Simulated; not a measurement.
**Single-point calculation, with input and output: YbCu₄Ni (part 2 of 2)**

The same run, continued: YbCu₄Ni (24 atoms in the cell); DFT, PBEsol, plane waves, PAW, no spin polarisation; cutoff 420 eV, 3×3×3 k-mesh, cold smearing of 0.025 eV. The structure derives from a Materials Project entry.

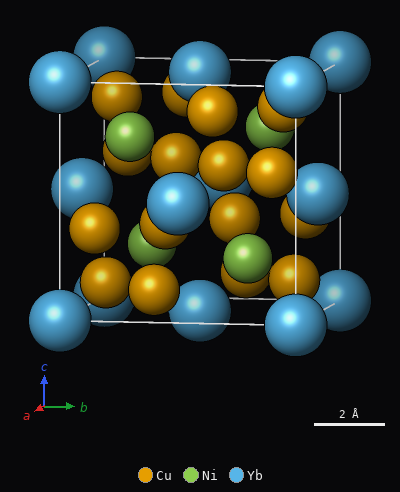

Figure 1. The structure as given in the input (spheres-only view of the cell of the calculation, seen slightly off an axis). An atom can appear more than once, as a periodic image.

**Output, continued**
```
  k-point 1: bands = ["-95.6514", "-95.6514", "-95.6476", "-95.6476", "-95.6423", "-95.6423", "-95.6385", "-95.6385", "-95.6352", "-95.6352", ... 74 levels left out ..., "-6.4485", "-6.4485", "-6.4440", "-6.4440", "-6.4396", "-6.4396", "-6.4318", "-6.4318", "-6.4293", "-6.4293", "-6.4293", "-6.4293", "9.2690", "9.2690", "10.7299", "10.7299", "11.5753", "11.5753", "11.8844", "11.8844", "12.1774", "12.1774", "12.1833", "12.1833", "12.4877", "12.4877", "12.4935", "12.4935", "12.5517",
      "12.5517", "12.7588", "12.7588", "12.8164", "12.8164", "12.8756", "12.8756", "12.9971", "12.9971", "13.0505", "13.0505", "13.1211", "13.1211", "13.1276", "13.1276", "13.2399", "13.2399", "13.2456", "13.2456", "13.2993", "13.2993", "13.3289", "13.3289", "13.3930", "13.3930", "13.5625", "13.5625", "13.6516", "13.6516", "13.7276", "13.7276", "13.7489", "13.7489", "13.8731", "13.8731", "13.9205", "13.9205", "14.0455", "14.0455", "14.0892",
      "14.0892", "14.0914", "14.0914", "14.0941", "14.0941", "14.1557", "14.1557", "14.2711", "14.2711", "14.2958", "14.2958", "14.3464", "14.3464", "14.3536", "14.3536", "14.3797", "14.3797", "14.3820", "14.3820", "14.4644", "14.4644", "14.5929", "14.5929", "14.6117", "14.6117", "14.8855", "14.8855", "14.9137", "14.9137", "15.0711", "15.0711", "15.2219", "15.2219", "15.3698", "15.3698", "15.7994", "15.7994", "15.8734", "15.8734", "15.8972",
      "15.8972", "15.9851", "15.9851", "16.0168", "16.0168", "16.0196", "16.0196", "16.0575", "16.0575", "16.0863", "16.0863", "16.2486", "16.2486", "16.4687", "16.4687", "16.4818", "16.4818", "16.6003", "16.6003", "16.6023", "16.6023", "16.6291", "16.6291", "16.6422", "16.6422", "16.6523", "16.6523", "16.6524", "16.6524", "16.6631", "16.6631", "16.6644", "16.6644", "16.6749", "16.6749", "16.6774", "16.6774", "16.6994", "16.6994", "16.7205",
      "16.7205", "16.8282", "16.8282", "16.8643", "16.8643", "17.2708", "17.2708", "17.6052", "17.6052", "18.4584", "18.4584", "19.5251", "19.5251", "19.7212", "19.7212", "19.7791", "19.7791", "20.4598", "20.4598", "20.5340", "20.5340", "21.0970", "21.0970", "21.3875", "21.3875", "21.6217", "21.6217", "21.7987", "21.7987", "21.9144", "21.9144", "23.3245", "23.3245", "24.5715", "24.5715", "24.5898", "24.5898", "25.1685", "25.1685", "25.1745",
      "25.1745", "25.9092", "25.9092", "26.2668", "26.2668", "26.4800", "26.4800", "26.8320", "26.8320", "26.9213", "26.9213"]
  k-point 2: bands = ["-95.6499", "-95.6499", "-95.6499", "-95.6499", "-95.6400", "-95.6400", "-95.6400", "-95.6400", "-95.6352", "-95.6352", ... 74 levels left out ..., "-6.4505", "-6.4505", "-6.4505", "-6.4505", "-6.4334", "-6.4334", "-6.4334", "-6.4334", "-6.4275", "-6.4275", "-6.4275", "-6.4275", "9.9217", "9.9217", "9.9217", "9.9217", "11.6980", "11.6980", "11.6980", "11.6980", "12.3148", "12.3148", "12.3148", "12.3148", "12.5259", "12.5259", "12.5259", "12.5259", "12.5556",
      "12.5556", "12.5556", "12.5556", "12.6570", "12.6570", "12.6570", "12.6570", "13.1350", "13.1350", "13.1350", "13.1350", "13.1803", "13.1803", "13.1803", "13.1803", "13.3624", "13.3624", "13.3624", "13.3624", "13.3654", "13.3654", "13.3654", "13.3654", "13.4607", "13.4607", "13.4607", "13.4607", "13.6031", "13.6031", "13.6031", "13.6031", "13.6713", "13.6713", "13.6713", "13.6713", "13.8508", "13.8508", "13.8508", "13.8508", "13.9321",
      "13.9321", "13.9321", "13.9321", "14.1100", "14.1100", "14.1100", "14.1100", "14.3628", "14.3628", "14.3628", "14.3628", "14.3869", "14.3869", "14.3869", "14.3869", "14.4035", "14.4035", "14.4035", "14.4035", "14.5963", "14.5963", "14.5963", "14.5963", "14.6470", "14.6470", "14.6470", "14.6470", "15.1138", "15.1138", "15.1138", "15.1138", "15.3657", "15.3657", "15.3657", "15.3657", "15.9431", "15.9431", "15.9431", "15.9431", "15.9854",
      "15.9854", "15.9854", "15.9854", "15.9948", "15.9948", "15.9948", "15.9948", "16.0236", "16.0236", "16.0236", "16.0236", "16.3571", "16.3571", "16.3571", "16.3571", "16.5835", "16.5835", "16.5835", "16.5835", "16.6070", "16.6070", "16.6070", "16.6070", "16.6507", "16.6507", "16.6507", "16.6507", "16.6532", "16.6532", "16.6532", "16.6532", "16.6667", "16.6667", "16.6667", "16.6667", "16.6904", "16.6904", "16.6904", "16.6904", "16.7857",
      "16.7857", "16.7857", "16.7857", "17.4867", "17.4867", "17.4867", "17.4867", "17.9785", "17.9785", "17.9785", "17.9785", "19.4788", "19.4788", "19.4788", "19.4788", "20.0007", "20.0007", "20.0007", "20.0007", "20.7512", "20.7512", "20.7512", "20.7512", "21.4448", "21.4448", "21.4448", "21.4448", "21.4879", "21.4879", "21.4879", "21.4879", "23.7827", "23.7827", "23.7827", "23.7827", "25.7704", "25.7704", "25.7704", "25.7704", "25.9177",
      "25.9177", "25.9177", "25.9177", "26.3954", "26.3954", "26.3954", "26.3954", "26.7790", "26.7790", "26.7790", "26.7790"]
  k-point 3: bands = ["-95.6499", "-95.6499", "-95.6499", "-95.6499", "-95.6400", "-95.6400", "-95.6400", "-95.6400", "-95.6352", "-95.6352", ... 74 levels left out ..., "-6.4566", "-6.4566", "-6.4566", "-6.4566", "-6.4275", "-6.4275", "-6.4275", "-6.4275", "-6.4275", "-6.4275", "-6.4275", "-6.4275", "10.1899", "10.1899", "10.1899", "10.1899", "11.2001", "11.2001", "11.2001", "11.2001", "12.3917", "12.3917", "12.3917", "12.3917", "12.5188", "12.5188", "12.5188", "12.5188", "12.5188",
      "12.5188", "12.5188", "12.5188", "12.7063", "12.7063", "12.7063", "12.7063", "13.2446", "13.2446", "13.2446", "13.2446", "13.2446", "13.2446", "13.2446", "13.2446", "13.3407", "13.3407", "13.3407", "13.3407", "13.4658", "13.4658", "13.4658", "13.4658", "13.5461", "13.5461", "13.5461", "13.5461", "13.5461", "13.5461", "13.5461", "13.5461", "13.6179", "13.6179", "13.6179", "13.6179", "13.6179", "13.6179", "13.6179", "13.6179", "13.7958",
      "13.7958", "13.7958", "13.7958", "13.7958", "13.7958", "13.7958", "13.7958", "14.4174", "14.4174", "14.4174", "14.4174", "14.4387", "14.4387", "14.4387", "14.4387", "14.4387", "14.4387", "14.4387", "14.4387", "14.5756", "14.5756", "14.5756", "14.5756", "14.5756", "14.5756", "14.5756", "14.5756", "15.3404", "15.3404", "15.3404", "15.3404", "15.9052", "15.9052", "15.9052", "15.9052", "15.9052", "15.9052", "15.9052", "15.9052", "15.9534",
      "15.9534", "15.9534", "15.9534", "15.9929", "15.9929", "15.9929", "15.9929", "15.9929", "15.9929", "15.9929", "15.9929", "16.4258", "16.4258", "16.4258", "16.4258", "16.6005", "16.6005", "16.6005", "16.6005", "16.6005", "16.6005", "16.6005", "16.6005", "16.6564", "16.6564", "16.6564", "16.6564", "16.6569", "16.6569", "16.6569", "16.6569", "16.6569", "16.6569", "16.6569", "16.6569", "16.7221", "16.7221", "16.7221", "16.7221", "17.3622",
      "17.3622", "17.3622", "17.3622", "17.5330", "17.5330", "17.5330", "17.5330", "17.5330", "17.5330", "17.5330", "17.5330", "19.6888", "19.6888", "19.6888", "19.6888", "19.6888", "19.6888", "19.6888", "19.6888", "20.5049", "20.5049", "20.5049", "20.5049", "20.9892", "20.9892", "20.9892", "20.9892", "20.9892", "20.9892", "20.9892", "20.9892", "25.7420", "25.7420", "25.7420", "25.7420", "26.0521", "26.0521", "26.0521", "26.0521", "26.0521",
      "26.0521", "26.0521", "26.0521", "26.0542", "26.0542", "26.0542", "26.0542", "26.6843", "26.6843", "26.6843", "26.6843"]
```

This output came from the following input.

**Input**
```yaml
crystal:
  lattice:
    - [6.8618786815, 0.0, 0.0]
    - [0.0, -6.8618786815, 0.0]
    - [0.0, 0.0, -6.8618786815]
  atoms:
    - { symbol: Cu, position: [0.3760133911, 0.8760133911, 0.1239866089] }
    - { symbol: Cu, position: [0.8760133911, 0.3760133911, 0.1239866089] }
    - { symbol: Cu, position: [0.8760133911, 0.8760133911, 0.6239866089] }
    - { symbol: Cu, position: [0.3760133911, 0.3760133911, 0.6239866089] }
    - { symbol: Cu, position: [0.3760133911, 0.1239866089, 0.8760133911] }
    - { symbol: Cu, position: [0.8760133911, 0.6239866089, 0.8760133911] }
    - { symbol: Cu, position: [0.8760133911, 0.1239866089, 0.3760133911] }
    - { symbol: Cu, position: [0.3760133911, 0.6239866089, 0.3760133911] }
    - { symbol: Cu, position: [0.6239866089, 0.8760133911, 0.8760133911] }
    - { symbol: Cu, position: [0.1239866089, 0.3760133911, 0.8760133911] }
    - { symbol: Cu, position: [0.1239866089, 0.8760133911, 0.3760133911] }
    - { symbol: Cu, position: [0.6239866089, 0.3760133911, 0.3760133911] }
    - { symbol: Cu, position: [0.6239866089, 0.1239866089, 0.1239866089] }
    - { symbol: Cu, position: [0.1239866089, 0.6239866089, 0.1239866089] }
    - { symbol: Cu, position: [0.1239866089, 0.1239866089, 0.6239866089] }
    - { symbol: Cu, position: [0.6239866089, 0.6239866089, 0.6239866089] }
    - { symbol: Ni, position: [0.25, 0.25, 0.25] }
    - { symbol: Ni, position: [0.75, 0.75, 0.25] }
    - { symbol: Ni, position: [0.75, 0.25, 0.75] }
    - { symbol: Ni, position: [0.25, 0.75, 0.75] }
    - { symbol: Yb, position: [0.5, 1.0, 0.5] }
    - { symbol: Yb, position: [0.0, 0.5, 0.5] }
    - { symbol: Yb, position: [0.0, 1.0, 0.0] }
    - { symbol: Yb, position: [0.5, 0.5, 0.0] }
basis:
  ecutwfc: 420
  xc_grid: 2
kpoints:
  mp_grid: { grid: [3, 3, 3], shift: [0.5, 0.5, 0.5] }
hamiltonian:
  xc: pbesol
scf:
  occupations: { method: cold, width: 0.025 }
output:
  forces: true
  eigenvalues: true
  stress: true
```

Launch command:
```bash
dft run input.yaml --threads 8 --pin off --max-ram 14336MiB --backend cpu --events-out ev --progress --plain --runs-dir out
```

**Key numbers**

| quantity | value |
| --- | --- |
| outcome | converged |
| space group (tolerance 0.01 Å) | F-43m (216) |
| electrons treated | 472 |
| free energy | −183348.2389 eV |
| Fermi energy | 16.865 eV |
| gap on the k-point mesh | none (metallic) |
| pressure | −0.03 GPa |
| largest force (length of the vector) | 0.013 eV/Å |
| hardware | 8 threads of Arm Neoverse V2, 24 GiB of memory available, shared host |
| wall time | 12 s (CPU time 90 s) |
| peak memory | 2 GiB |

**Remarks**

Settings chosen away from the usual ones: scf.occupations.method set to cold (from gaussian); scf.occupations.width set to 0.025 (from 0.05); kpoints.mp_grid.shift set to [0.5, 0.5, 0.5] (from [0.0, 0.0, 0.0]). The run has no spin polarisation, so a magnetic state may lie lower.
